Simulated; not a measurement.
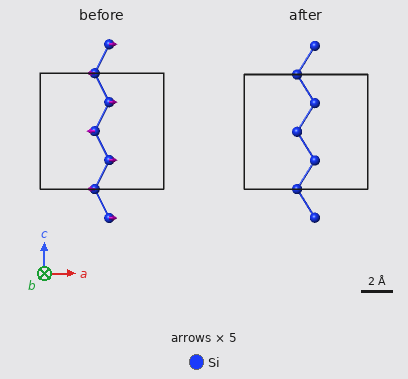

The structure of a wire of composition Si before (left) and after (right) a relaxation, at one scale. The purple arrows give the displacements (the part carried along by the change of the cell is left out), 5 times their true length.

The picture is a ball-and-stick view of the 2 repeat of the cell, with the vacuum cut short, seen along the b axis.

Case: zigzag chain of atoms.

Theory: DFT PBE, scalar-relativistic, plane waves, PAW. (plane-wave cutoff 420 eV; k-point mesh 1 × 1 × 17; occupations gaussian; smearing width 0.05 eV; collinear spin; cell relaxed at fixed a, b, alpha, beta, gamma; force threshold 0.01 eV/Å; at most 45 steps)

What changed between the two?

The largest moves relative to the structure's centre, 0.11 Å, are those of Si atoms. Along the periodic axis the drawn cell goes c 7.674 → 7.588 Å (−1.1 %). Among the contacts that change: Si–Si 2.145 → 2.233 Å. Bond angles that change, for instance: Si–Si–Si 126.9° → 116.3°. The energy falls by 0.100 eV per cell of the calculation in 4 accepted moves (6 points after the start). Largest force component: 1.2 eV/Å at the start, 0.0046 eV/Å at the end. The line search rejected the trial step at point 3 of the run, counted from 0. The SCF was repeated once at an unchanged geometry on a basis and grid sized afresh for the cell, which shifted the energy by 0.1 meV per cell of the calculation at most. The program noted that the starting moments weren't kept. The run may lie on a higher electronic state than the lowest, so the end point isn't shown to be the ground-state structure.

Timing: a run of the PBE cell relaxation behind this (2 atoms in its input) took 39 s (wall time) on 2 threads of Arm Neoverse V1, with a peak memory of 0.52 GiB. The command was `dft run input.yaml --threads 2 --pin off --max-ram 5120MiB --backend cpu --events-out ev --progress --plain --runs-dir out`. The host was shared with other jobs. The program was a development build.
